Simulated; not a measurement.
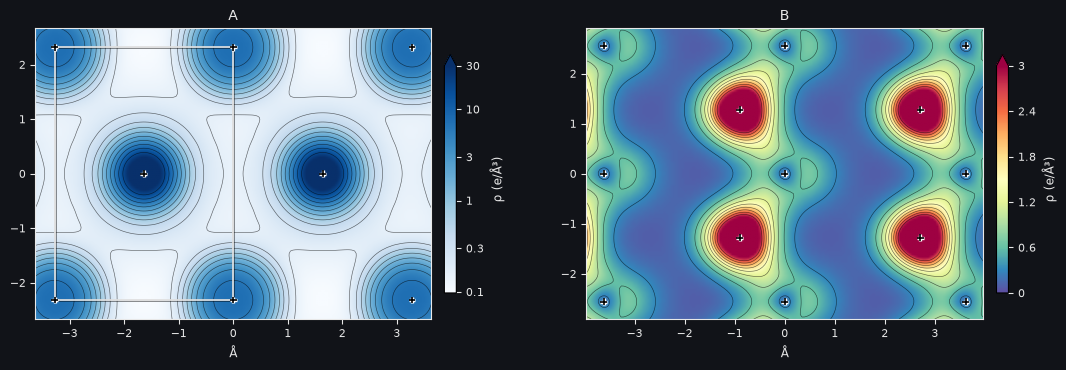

The valence electron density of 2 systems, each on a plane through atoms (crosses mark nuclei in the plane).

Theory: DFT, LDA, PAW with the program's default frozen-core files, scalar-relativistic.

System 1: ScCu, the (11̄0) plane of the conventional cell. Space group Pm-3m; computed pressure about −9 GPa in this cell; computed without spin polarisation.

System 2: BN, the (011) plane of the conventional cell. Space group F-43m; computed pressure about −11 GPa in this cell.

**Which map belongs to which system?**

Panel A is system 1, ScCu: the plane holds Sc and Cu. Sc–Cu (2.84 Å): the density is about 0.18 e/Å³ at the midpoint. Panel B is system 2, BN: the plane holds B and N. B–N (1.57 Å): ρ is about 1.4 e/Å³ halfway.

Of two timed runs behind this (inputs of 2 atoms), the shorter needed 3.2 s of wall time and the longer 17 s, on one thread of Intel Xeon Platinum 8488C (Sapphire Rapids). The hosts were shared, and the program was a development build.
